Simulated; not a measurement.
## AuCl: an electron-density study

Space group I4_1/amd. The cell comes from a database of computed structures, not from a measurement.

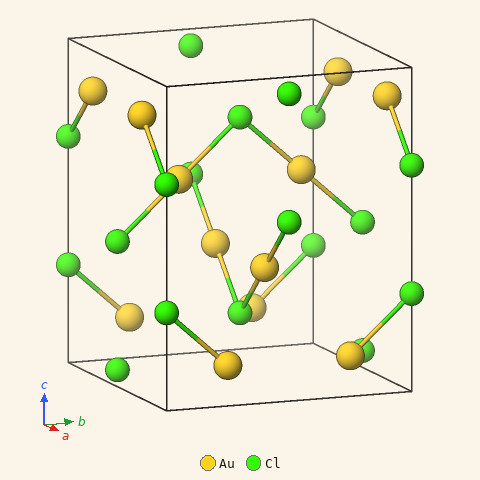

The conventional cell.

Input

```
crystal:
  lattice:
    - [-3.4518594164, 3.4518594164, 4.3204146075]
    - [3.4518594164, -3.4518594164, 4.3204146075]
    - [3.4518594164, 3.4518594164, -4.3204146075]
  atoms:
    - { symbol: Au, position: [0.875, 0.625, 0.75] }
    - { symbol: Au, position: [0.875, 0.125, 0.75] }
    - { symbol: Au, position: [0.375, 0.125, 0.25] }
    - { symbol: Au, position: [0.875, 0.125, 0.25] }
    - { symbol: Cl, position: [0.69803959, 0.69803959, 0.0] }
    - { symbol: Cl, position: [0.30196041, 0.30196041, 0.0] }
    - { symbol: Cl, position: [0.44803959, 0.94803959, 0.5] }
    - { symbol: Cl, position: [0.05196041, 0.55196041, 0.5] }
basis:
  ecutwfc: 420
  fft_grid_basis: typed
kpoints:
  mp_grid: { grid: [6, 6, 6] }
hamiltonian:
  xc: pbe
  pseudopotentials: { kind: paw }
scf:
  occupations: { method: gaussian, width: 0.05 }
output:
  forces: true
  stress: true
  eigenvalues: true
  bader: true
  write_density: true
  volumetric_format: npy
  elf: true
```

Launched as:

```sh
dft run input.yaml --threads 2 --pin off --max-ram 4096MiB --backend cpu --events-out ev --progress --plain --runs-dir out
```

The picture shows the conventional cell (a = 6.90 Å, b = 6.90 Å, c = 8.64 Å, α = 90.00°, β = 90.00°, γ = 90.00°).

These are results of DFT PBE, scalar-relativistic, plane waves, PAW, not measurements.

Core electrons are frozen (PAW), so the maps are meaningful between the atoms, not at the nuclei.

Part 1: Bonding charge

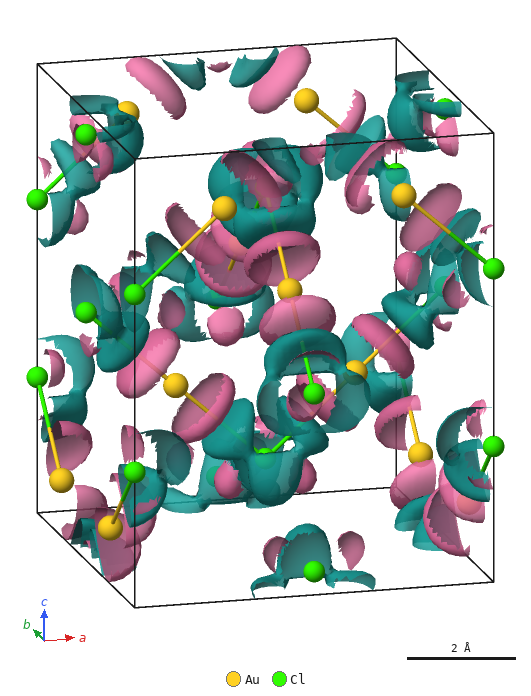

Deformation density (self-consistent density less superposed neutral spherical atoms): teal surfaces at +0.03 and pink ones at −0.03 e/Å³, in the conventional cell seen at an oblique angle (the regions close to the nuclei are left out). Cores are masked to 0.9 Å (Au) and 0.7 Å (Cl).

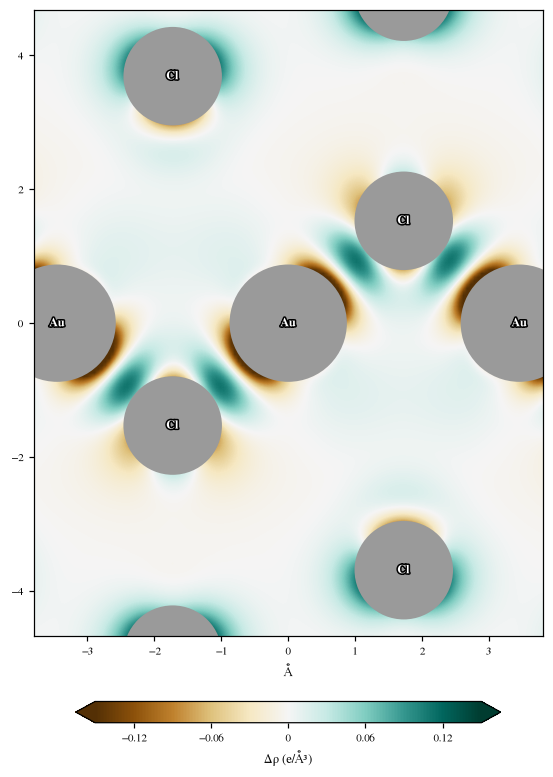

Second picture: a map on the (100) plane of the conventional cell, with grey discs over the atomic cores.

Question: Describe the bonding charge.

Answer: Au–Cl (2.31 Å): Δρ is +0.04 e/Å³ at the midpoint.
- Au–Au (3.26 Å): Δρ is +0.02 e/Å³ at the midpoint (this contact isn't in the plane drawn).
- Over the whole cell, outside the masked cores, the largest gain, 0.11 e/Å³, lies 0.9 Å from a chlorine nucleus and 1.4 Å from a gold one, and the largest loss lies at the edge of the masked core of Au.
- In all about 0.17 e an atom is rearranged against the free atoms.
- Bader charges: Au +0.30 and Cl −0.30 e.

Part 2: States by energy

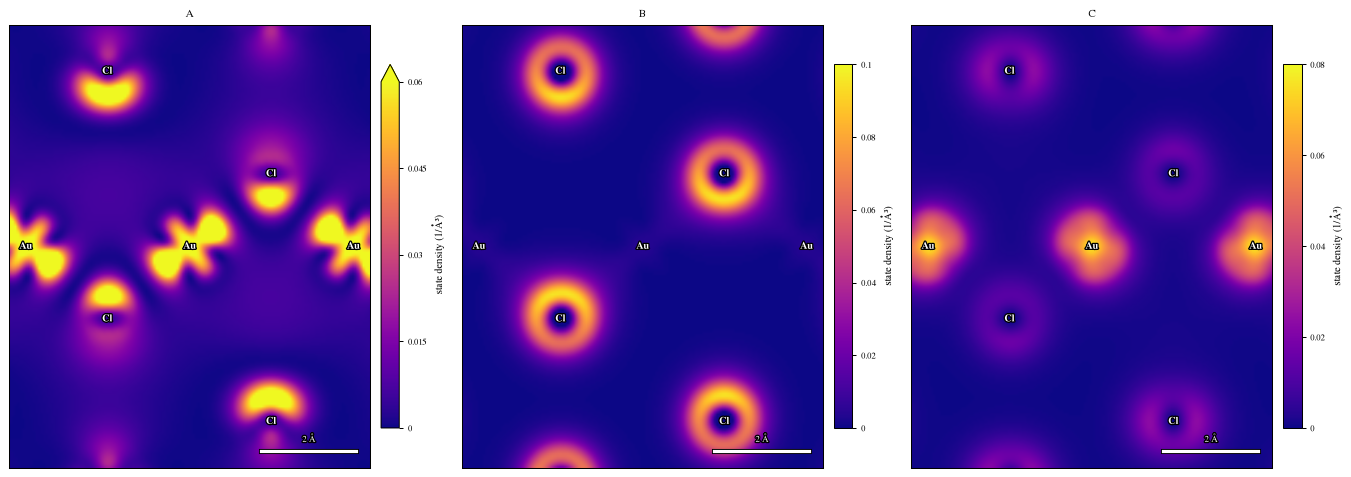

AuCl: densities of the states in three energy windows, on the (100) plane of the conventional cell.

Question: Match the panels to the energy ranges (zero at the valence-band maximum): −16.3 to −15.5 eV, −5.2 to 0.0 eV and +1.7 to +2.3 eV.

Answer: Panel A: +1.7 to +2.3 eV, the bottom of the conduction band, mainly Au 6s (35 %), Cl 3p (35 %) and Au 5d (20 %).
Panel B: −16.3 to −15.5 eV, a separate group of bands (semicore or deep states), mainly Cl 3s (90 %).
Panel C: −5.2 to 0.0 eV, the whole upper valence band, mainly Au 5d (65 %) and Cl 3p (30 %).
The characters are Löwdin shares on a minimal set of atomic orbitals.

Part 3: Change of volume

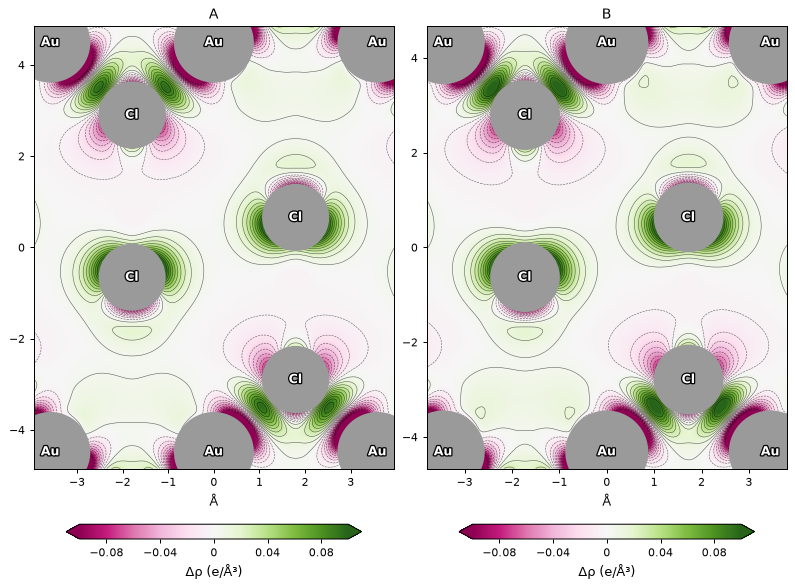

AuCl: deformation density on the (010) plane of the conventional cell at two volumes, with the same fractional coordinates and one colour scale. Grey discs cover the cores.

Question: How do the two volumes compare, and how does the bonding charge respond?

Answer: A is the larger cell: A has 112 % of the volume of B. From B to A, Au–Cl goes from 2.31 to 2.39 Å, and Δρ at its midpoint from +0.039 to +0.036 e/Å³. The pressure is 1.9 GPa in B and −3.1 GPa in A. Bader charges in B: Au +0.30 and Cl −0.30 e; in A: Au +0.31 and Cl −0.31 e. The rearranged charge is 0.17 e an atom in B and 0.16 e in A. The scaled cell isn't relaxed: forces reach 0.9 eV/Å.

Part 4: Another level of theory

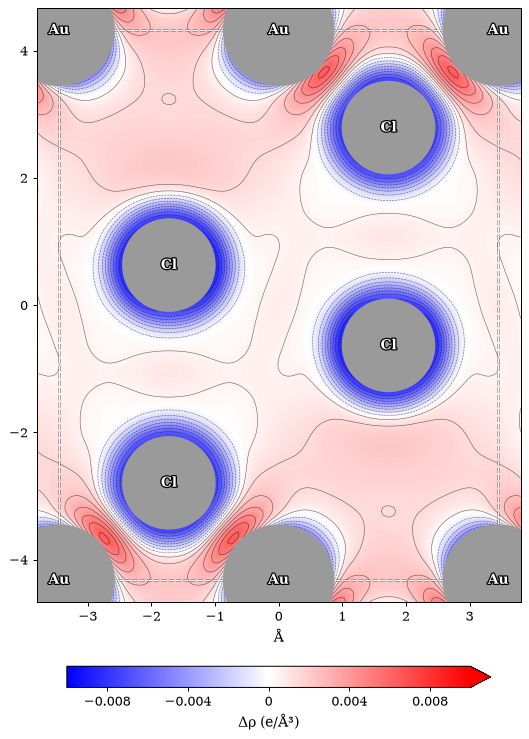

AuCl: difference of two self-consistent densities at the same geometry, ρ(PBEsol) − ρ(PBE), on the (100) plane of the conventional cell. Grey discs cover the cores, where the PAW densities can't be compared. Cores are masked to 0.9 Å (Au) and 0.7 Å (Cl).

Both runs: unnamed code, scalar-relativistic, plane waves and PAW, same cutoff, k-points and PAW files (made with PBE).

Question: What differs between the two levels of theory?

Answer: Against PBE, and outside the masked cores, the largest gain, 0.006 e/Å³, lies 1.0 Å from a gold nucleus and 1.3 Å from a chlorine one, and the largest loss lies at the edge of the masked core of Cl. Bader charges are Au +0.30 and Cl −0.30 e with PBE and Au +0.28 and Cl −0.28 e with PBEsol. At this volume the pressure is 2 GPa with PBE and −2 GPa with PBEsol. The gap on the mesh is 1.74 eV with PBE and 1.64 eV with PBEsol.

Part 5: Moving an atom

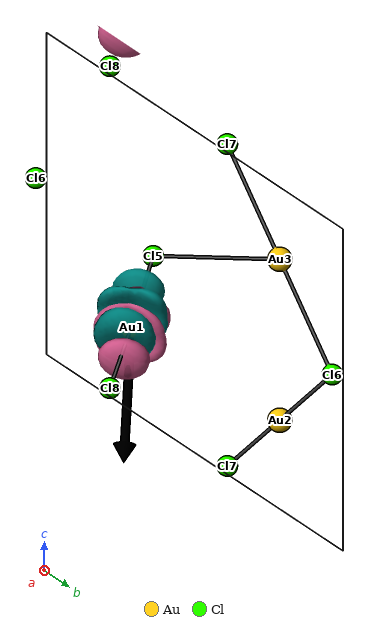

*Au1 was moved by 0.10 Å roughly along [0 0 −1] in the axes of the cell drawn (arrow, not to scale). Change of the density less the rigid motion of the neutral atom's own density: teal surfaces at +0.02 and pink ones at −0.02 e/Å³, in the cell of the calculation (origin moved) seen along the a axis.*

Question: Describe the electronic response.

Answer: About 0.09 e is rearranged in the cell. Outside the cores the largest gain lies at the edge of the masked core of Au, and the largest loss lies there too, on other sides.

Question: How much does the computed force on the atom change?

Answer: The force on it changes by 1.12 eV/Å along the move, against it: a stiffness of about 11 eV/Å² for this sublattice shift.

Part 6: Putting it together

The two pressures give a mean stiffness −ΔP/Δln V of about 45 GPa over this range, with the atoms held at their fractional positions.

Run times: 77 s (base cell), 23 s (state densities), 73 s (scaled cell), 73 s (PBEsol) and 2.5 min (moved atom), on 2 threads of Arm Neoverse N1, with other jobs on the host.
